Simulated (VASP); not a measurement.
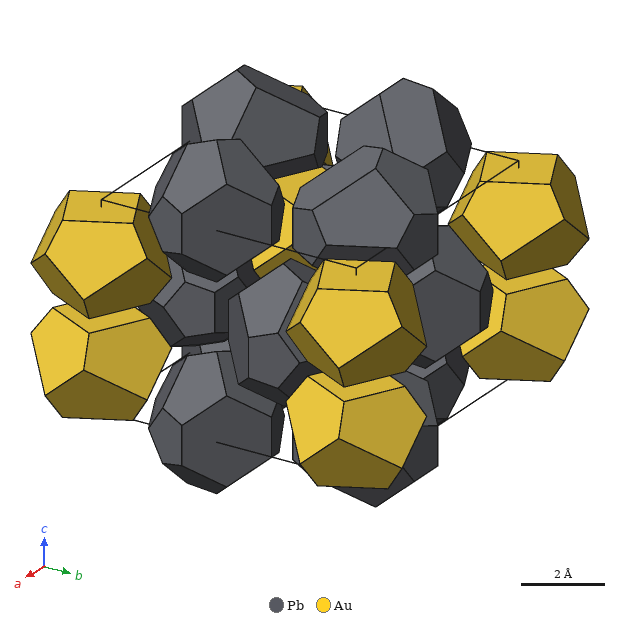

Computed Voronoi cells of the atoms in the unit cell of Pb₂Au (space group I4/mcm (No. 140), a = 7.310 Å, b = 7.310 Å, c = 5.644 Å, α = 90.00°, β = 90.00°, γ = 90.00°), coloured by the element inside, shrunk a little to part them. Source: an entry of the Crystallography Open Database, as set up for an electronic-structure calculation.

```
site  Wyckoff       x       y       z
  Pb       8h  0.1670  0.3330  0.5000
  Au       4a  0.0000  0.0000  0.7500
```

**Rank the elements by the mean volume of their Voronoi cells.**

Pb: 27.4 Å³ per atom, 73 % of the volume; Au: 20.7 Å³ per atom, 27 % of the volume. The partition uses no radii, so it reflects positions alone and not ionic sizes.

**What shape is the cell of Au?**

The ten-faced cell of a bicapped square antiprism; index ⟨0,2,8,0⟩, 10 faces.

The PBE single point behind this (6 atoms in its input) needed 2.9 min of wall time on one MPI rank of Intel Xeon Platinum 8488C (Sapphire Rapids). The command was `mpirun -np 1 vasp_std > vasp.out`. The host was shared with other jobs, which can slow a run.
